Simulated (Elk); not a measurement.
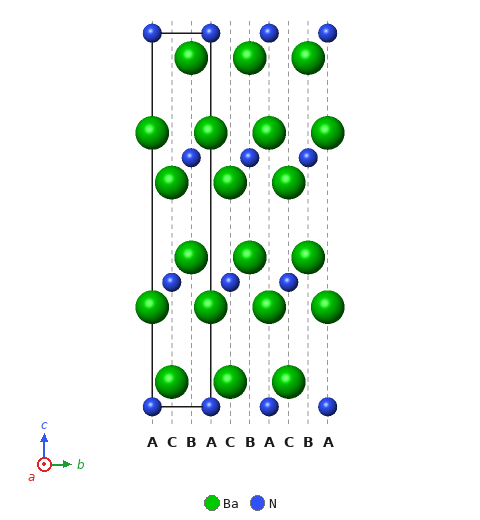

Projection along an edge of the hexagonal mesh, stacking direction c upwards. The dashed lines mark the three columns A (0, 0), B (1/3, 2/3) and C (2/3, 1/3). The sequence starts with the first layer at or above the cell's origin.

System Ba₂N (space group R-3m, No. 166); source of the atomic positions: a calculation's input that goes back to an entry of the Crystallography Open Database (an earlier step may have relaxed or displaced it).

**Read off the stacking sequence over one period.**

N(A) – Ba(C) – Ba(A) – N(C) – Ba(B) – Ba(C) – N(B) – Ba(A) – Ba(B) (nine layers in 22.08 Å).

Heights of the layers:

```
layer  atoms (column)  height (Å)  to next (Å)
    1            N(A)        0.00         1.47
    2           Ba(C)        1.47         4.43
    3           Ba(A)        5.89         1.47
    4            N(C)        7.36         1.47
    5           Ba(B)        8.83         4.43
    6           Ba(C)       13.25         1.47
    7            N(B)       14.72         1.47
    8           Ba(A)       16.19         4.43
    9           Ba(B)       20.61         1.47
```

Time and hardware: the run behind this (3 atoms in its input) took 2.4 min (wall time) on one thread (processor not recorded).
